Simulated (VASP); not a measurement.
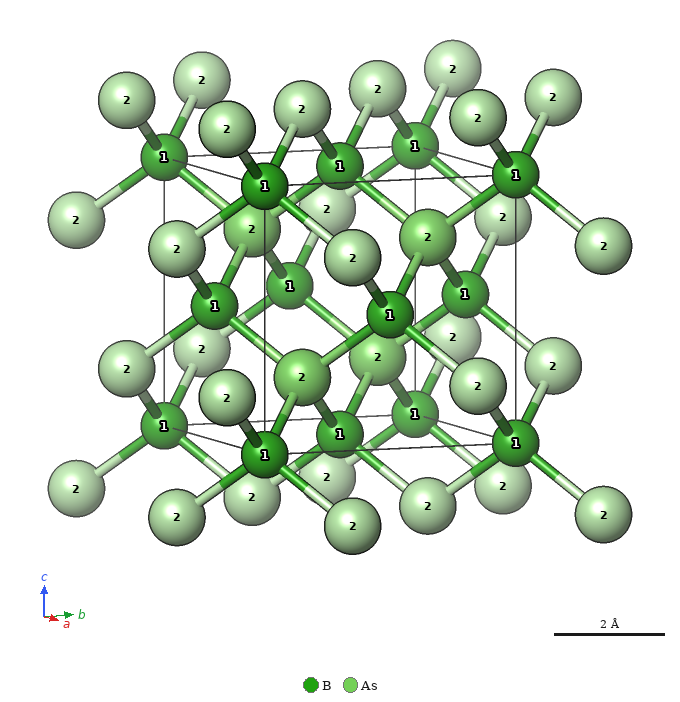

*The structure as given in the input (ball-and-stick view of the cell 4 times as large as that of the calculation, set on its symmetry axes, seen slightly off an axis; neighbours outside the cell are drawn fainter; atoms are numbered from 1 in the order of the input).*

## Electronic-structure run, with input and output: BAs

The run: band-structure run of BAs (F-43m, 2 atoms in the cell). Method and program: Kohn-Sham DFT of a periodic cell, PBE, VASP PAW PBE potentials, recommended, no spin polarisation (VASP 6.6.1).

The structure derives from an entry of the Crystallography Open Database.

**OSZICAR**
```
N       E                     dE             d eps       ncg     rms          rms(c)
DAV:   1     0.121123076533E+02    0.12112E+02   -0.37517E+03    66   0.647E+02
DAV:   2    -0.866412950584E+01   -0.20776E+02   -0.18851E+02    85   0.960E+01
DAV:   3    -0.936021966213E+01   -0.69609E+00   -0.69563E+00    89   0.162E+01
DAV:   4    -0.936196719247E+01   -0.17475E-02   -0.17475E-02    69   0.833E-01
DAV:   5    -0.936197078400E+01   -0.35915E-05   -0.35915E-05    84   0.414E-02    0.496E+00
DAV:   6    -0.871983087082E+01    0.64214E+00   -0.23219E+00    66   0.556E+00    0.240E+00
DAV:   7    -0.865556681367E+01    0.64264E-01   -0.10076E-01    72   0.187E+00    0.121E+00
DAV:   8    -0.864691936944E+01    0.86474E-02   -0.48860E-02    66   0.121E+00    0.198E-01
DAV:   9    -0.864851432794E+01   -0.15950E-02   -0.19803E-03    75   0.219E-01    0.888E-02
DAV:  10    -0.864905836441E+01   -0.54404E-03   -0.63931E-04    66   0.156E-01    0.229E-02
[... 396 further cycles ...]
DAV:   3    -0.313813303818E+02   -0.15121E+01       89
DAV:   4    -0.313838064670E+02   -0.24761E-02       83
DAV:   5    -0.313838103941E+02   -0.39271E-05       84
DAV:   6    -0.313838104070E+02   -0.12851E-07       82
       N       E                     dE             ncg
DAV:   1     0.342548713114E+03   -0.64825E+03       44
DAV:   2     0.298899305616E+03   -0.43649E+02       66
DAV:   3     0.297823997239E+03   -0.10753E+01       64
DAV:   4     0.297821956079E+03   -0.20412E-02       61
DAV:   5     0.297821955145E+03   -0.93383E-06       53
DAV:   6     0.297821955142E+03   -0.25064E-08       58
```

**Parts of OUTCAR**
```
SYSTEM = BAs
   PREC = Accurate
   ENCUT = 520
   EDIFF = 1E-7
   ISMEAR = 0
   LREAL = .False.
   LASPH = .True.
   NELM = 80
   ISIF = 2
   GGA = PE

 ion  position               nearest neighbor table
   1  0.000  0.000  0.000-   2 2.15   2 2.15   2 2.15   2 2.15
   2  0.250  0.250  0.250-   1 2.15   1 2.15   1 2.15   1 2.15

  LATTYP: Found a face centered cubic cell.
 ALAT       =     4.9552752276

  Lattice vectors:

 A1 = (   0.0000000000,   2.4776376138,   2.4776376138)
 A2 = (   2.4776376138,   0.0000000000,   2.4776376138)
 A3 = (   2.4776376138,   2.4776376138,   0.0000000000)

Analysis of symmetry for initial positions (statically):
=====================================================================
 Subroutine PRICEL returns:
 Original cell was already a primitive cell.

 Routine SETGRP: Setting up the symmetry group for a
 face centered cubic supercell.

 Subroutine GETGRP returns: Found 24 space group operations
 (whereof 24 operations were pure point group operations)
 out of a pool of 48 trial point group operations.

The static configuration has the point symmetry T_d .

Analysis of symmetry for dynamics (positions and initial velocities):
=====================================================================
 Subroutine PRICEL returns:
 Original cell was already a primitive cell.

 Routine SETGRP: Setting up the symmetry group for a
 face centered cubic supercell.

 Subroutine GETGRP returns: Found 24 space group operations
 (whereof 24 operations were pure point group operations)
 out of a pool of 48 trial point group operations.

The dynamic configuration has the point symmetry T_d .

 Subroutine INISYM returns: Found 24 space group operations
 (whereof 24 operations are pure point group operations),
 and found     1 'primitive' translations

----------------------------------------------------------------------------------------

                                     Primitive cell

  volume of cell :      30.4189

  direct lattice vectors                    reciprocal lattice vectors
     0.000000000  2.477637614  2.477637614    -0.201805138  0.201805138  0.201805138
     2.477637614  0.000000000  2.477637614     0.201805138 -0.201805138  0.201805138
     2.477637614  2.477637614  0.000000000     0.201805138  0.201805138 -0.201805138

  length of vectors
     3.503908716  3.503908716  3.503908716     0.349536752  0.349536752  0.349536752

  position of ions in fractional coordinates (direct lattice)
     0.000000000  0.000000000  0.000000000
     0.250000000  0.250000000  0.250000000

  ion indices of the primitive-cell ions
   primitive index   ion index
                 1           1
                 2           2

----------------------------------------------------------------------------------------

 KPOINTS: regular mesh

Automatic generation of k-mesh.
 Grid dimensions read from file:
 generate k-points for:    2    2    2

 Generating k-lattice:

  Cartesian coordinates                     Fractional coordinates (reciprocal lattice)
    -0.100902569  0.100902569  0.100902569     0.500000000  0.000000000  0.000000000
     0.100902569 -0.100902569  0.100902569     0.000000000  0.500000000  0.000000000
     0.100902569  0.100902569 -0.100902569     0.000000000  0.000000000  0.500000000

  Length of vectors
     0.174768376  0.174768376  0.174768376

  Shift w.r.t. Gamma in fractional coordinates (k-lattice)
     0.000000000  0.000000000  0.000000000

 Subroutine IBZKPT returns following result:
 ===========================================

 Found      3 irreducible k-points:

 Following reciprocal coordinates:
            Coordinates               Weight
  0.000000  0.000000  0.000000      1.000000
  0.500000  0.000000  0.000000      4.000000
  0.500000  0.500000  0.000000      3.000000
   k-points           NKPTS =      3   k-points in BZ     NKDIM =      3   number of bands    NBANDS=     11
   number of dos      NEDOS =    301   number of ions     NIONS =      2
   total plane-waves  NPLWV =  21952
   dimension x,y,z NGX =    28 NGY =   28 NGZ =   28
   dimension x,y,z NGXF=    56 NGYF=   56 NGZF=   56
   ions per type =               1   1
   NGX,Y,Z   is equivalent  to a cutoff of  13.28, 13.28, 13.28 a.u.
   NGXF,Y,Z  is equivalent  to a cutoff of  26.57, 26.57, 26.57 a.u.
 SYSTEM =  BAs
   PREC   = accura    normal or accurate (medium, high low for compatibility)
   ISTART =      0    job   : 0-new  1-cont  2-samecut
   ICHARG =      2    charge: 1-file 2-atom 10-const
   ISPIN  =      1    spin polarized calculation?
   LNONCOLLINEAR =      F non collinear calculations
   LSORBIT =      F    spin-orbit coupling
   LASPH  =      T    aspherical Exc in radial PAW
   ENCUT  =  520.0 eV  38.22 Ry    6.18 a.u.   6.51  6.51  6.51*2*pi/ulx,y,z
   NELM   =     80;   NELMIN=  2; NELMDL= -5     # of ELM steps
   EDIFF  = 0.1E-06   stopping-criterion for ELM
   LREAL  =      F    real-space projection
   EDIFFG = 0.1E-05   stopping-criterion for IOM
   NSW    =      0    number of steps for IOM
   IBRION =     -1    ionic relax: 0-MD 1-quasi-New 2-CG
   NFREE  =      0    steps in history (QN), initial steepest desc. (CG)
   ISIF   =      2    stress and relaxation
   ISYM   =      2    0-nonsym 1-usesym 2-fastsym
   POTIM  = 0.5000    time-step for ionic-motion
   TEBEG  =    0.0;   TEEND  =   0.0 temperature during run
   PSTRESS=    0.0 pullay stress
   NELECT =       8.0000    total number of electrons
   NUPDOWN=      -1.0000    fix difference up-down
   EMIN   =  10.00;   EMAX   =-10.00  energy-range for DOS
   EFERMI =   0.00;   METHOD = LEGACY
   ISMEAR =     0;   SIGMA  =   0.02  broadening in eV -4-tet -1-fermi 0-gaus
   EFERMI_NEDOS =   21; number of points for ismear=-14 and -15
   IALGO  =     38    algorithm
   IMIX   =      4    mixing-type and parameters
     AMIX     =   0.40;   BMIX     =  1.00
     AMIX_MAG =   1.60;   BMIX_MAG =  1.00
  volume/ion in A,a.u.               =      15.21       102.64
  Fermi-wavevector in a.u.,A,eV,Ry     =   1.048875  1.982086 14.968295  1.100139
  Thomas-Fermi vector in A             =   2.183815
   LORBIT       =      0    0 simple, 1 ext, 2 COOP (PROOUT), +10 PAW based schemes
   GGA     = PE    functional components
   LHFCALC =     F    Hartree Fock is set to
   AEXX    =    0.0000 exact exchange contribution
   IVDW    =     0    specifies the selected vdW correction
   LEPSILON=     F    determine dielectric tensor
   LRPA    =     F    only Hartree local field effects (RPA)
 non-spin polarized calculation
 Gauss-broadening in eV      SIGMA  =   0.02
  energy-cutoff  :      520.00
  volume of cell :       30.42
 maximum number of plane-waves:       869
 NGX is ok and might be reduce to    28
   NGX = 13   NGY = 13   NGZ = 13

 number of electron       8.0000001 magnetization

 Free energy of the ion-electron system (eV)
  ---------------------------------------------------
  ext. energy  EPLUGINS =         0.00000000
  ---------------------------------------------------
  free energy    TOTEN  =        -8.64907004 eV

  energy without entropy =       -8.64907004  energy(sigma->0) =       -8.64907004

 E-fermi :   5.4243     XC(G=0):  -9.9273     alpha+bet :-10.9001

 val. band max:        5.2761242843   @ k =   0.0000   0.0000   0.0000
 cond. band min:       6.7191857466   @ k =   0.5000   0.5000   0.0000
 fundamental gap:      1.4430614623
 Fermi energy:         5.4243480279

 k-point     1 :       0.0000    0.0000    0.0000
  band No.  band energies     occupation
      1      -9.2428      2.00000
      2       5.2761      2.00000
      3       5.2761      2.00000
      4       5.2761      2.00000
      5       8.3173      0.00000
      6       8.3173      0.00000
      7       8.3173      0.00000
      8       8.6546      0.00000
      9      14.3429      0.00000
     10      17.6143      0.00000
     11      17.6143      0.00000

 k-point     2 :       0.5000    0.0000    0.0000
  band No.  band energies     occupation
      1      -6.7405      2.00000
      2      -2.8227      2.00000
      3       3.6065      2.00000
      4       3.6065      2.00000
      5       7.3346      0.00000
      6       9.8067      0.00000
      7       9.8067      0.00000
      8      13.8515      0.00000
      9      17.2552      0.00000
     10      18.9597      0.00000
     11      18.9597      0.00000

 k-point     3 :       0.5000    0.5000    0.0000
  band No.  band energies     occupation
      1      -5.5954      2.00000
      2      -2.7089      2.00000
      3       1.5721      2.00000
      4       1.5721      2.00000
      5       6.7192      0.00000
      6       6.7269      0.00000
      7      15.6191      0.00000
      8      15.6191      0.00000
      9      17.2702      0.00000
     10      20.8495      0.00000
     11      22.1028      0.00000

------------------------ aborting loop because EDIFF is reached ----------------------------------------

  FORCE on cell =-STRESS in cart. coord.  units (eV):
  Direction    XX          YY          ZZ          XY          YZ          ZX
  --------------------------------------------------------------------------------------
  -------------------------------------------------------------------------------------
  Total       -0.0006621     -0.0006621     -0.0006621      0.0000000      0.0000000     -0.0000000
  in kB       -0.0348724     -0.0348724     -0.0348724      0.0000000      0.0000000     -0.0000000
  external PRESSURE =      -0.0348724 kB  Pullay stress =       0.0000000 kB

 VOLUME and BASIS-vectors are now :
 -----------------------------------------------------------------------------
  energy-cutoff  :      520.00
  volume of cell :       30.42
      direct lattice vectors                 reciprocal lattice vectors
     0.000000000  2.477637614  2.477637614    -0.201805138  0.201805138  0.201805138
     2.477637614  0.000000000  2.477637614     0.201805138 -0.201805138  0.201805138
     2.477637614  2.477637614  0.000000000     0.201805138  0.201805138 -0.201805138

 POSITION                                       TOTAL-FORCE (eV/Angst)
 -----------------------------------------------------------------------------------
      0.00000      0.00000      0.00000        -0.000000     -0.000000     -0.000000
      1.23882      1.23882      1.23882         0.000000      0.000000      0.000000
 -----------------------------------------------------------------------------------
    total drift:                                0.000000      0.000000      0.000000

  FREE ENERGIE OF THE ION-ELECTRON SYSTEM (eV)
  ---------------------------------------------------
  free  energy   TOTEN  =        -8.6490700391 eV

  energy  without entropy=       -8.6490700391  energy(sigma->0) =       -8.64907004
```

**CONTCAR**
```
BAs
   1.00000000000000
     0.0000000000000000    2.4776376137999998    2.4776376137999998
     2.4776376137999998    0.0000000000000000    2.4776376137999998
     2.4776376137999998    2.4776376137999998    0.0000000000000000
  B               As
     1     1
Direct
     0.0000000000000000    0.0000000000000000    0.0000000000000000
     0.2500000000000000    0.2500000000000000    0.2500000000000000

  0.00000000E+00  0.00000000E+00  0.00000000E+00
  0.00000000E+00  0.00000000E+00  0.00000000E+00
```

The run was set up as follows.

**INCAR**
```
SYSTEM = BAs
PREC = Accurate
ENCUT = 520
EDIFF = 1E-7
ISMEAR = 0
SIGMA = 0.02
LREAL = .False.
LASPH = .True.
NELM = 80
ALGO = Normal
ISIF = 2
LWAVE = .False.
LCHARG = .False.
GGA = PE
NBANDS = 11
```

**KPOINTS**
```
regular mesh
0
Gamma
  2 2 2
  0 0 0
```

**KPOINTS_OPT**
```
path GXWKGLUWLK,UX
20
line-mode
reciprocal
 0.0000000000  0.0000000000  0.0000000000  G
 0.5000000000  0.0000000000  0.5000000000  X

 0.5000000000  0.0000000000  0.5000000000  X
 0.5000000000  0.2500000000  0.7500000000  W

 0.5000000000  0.2500000000  0.7500000000  W
 0.3750000000  0.3750000000  0.7500000000  K

 0.3750000000  0.3750000000  0.7500000000  K
 0.0000000000  0.0000000000  0.0000000000  G

 0.0000000000  0.0000000000  0.0000000000  G
 0.5000000000  0.5000000000  0.5000000000  L

 0.5000000000  0.5000000000  0.5000000000  L
 0.6250000000  0.2500000000  0.6250000000  U

 0.6250000000  0.2500000000  0.6250000000  U
 0.5000000000  0.2500000000  0.7500000000  W

 0.5000000000  0.2500000000  0.7500000000  W
 0.5000000000  0.5000000000  0.5000000000  L

 0.5000000000  0.5000000000  0.5000000000  L
 0.3750000000  0.3750000000  0.7500000000  K

 0.6250000000  0.2500000000  0.6250000000  U
 0.5000000000  0.0000000000  0.5000000000  X
```

**POSCAR**
```
BAs                                     
1.0
    0.0000000000      2.4776376138      2.4776376138
    2.4776376138      0.0000000000      2.4776376138
    2.4776376138      2.4776376138      0.0000000000
  B               As            
     1     1
Direct
     0.0000000000000000    0.0000000000000000    0.0000000000000000
     0.2500000000000000    0.2500000000000000    0.2500000000000000
```

Command:
```bash
cat potpaw_PBE.64/B/POTCAR potpaw_PBE.64/As/POTCAR > POTCAR
mpirun -np 1 vasp_std > vasp.out
```

**Summary**

| quantity | value |
| --- | --- |
| outcome | converged |
| space group (tolerance 0.01 Å) | F-43m (216) |
| electrons treated | 8 |
| free energy | −8.6491 eV |
| Fermi energy of the self-consistent step | 5.424 eV |
| gap on the k-point mesh | 1.44 eV |
| gap on the band path | 1.19 eV |
| pressure | 0.00 GPa |
| largest force (length of the vector) | under 0.001 eV/Å |
| hardware | 1 thread of Intel Xeon @ 2.50GHz (Skylake/Cascade Lake), 64 GiB of memory available, shared host |
| wall time | 25 s |
| peak memory | 0.15 GiB |

The k-point mesh may be coarse for a cell of this size, so the results may not be converged.
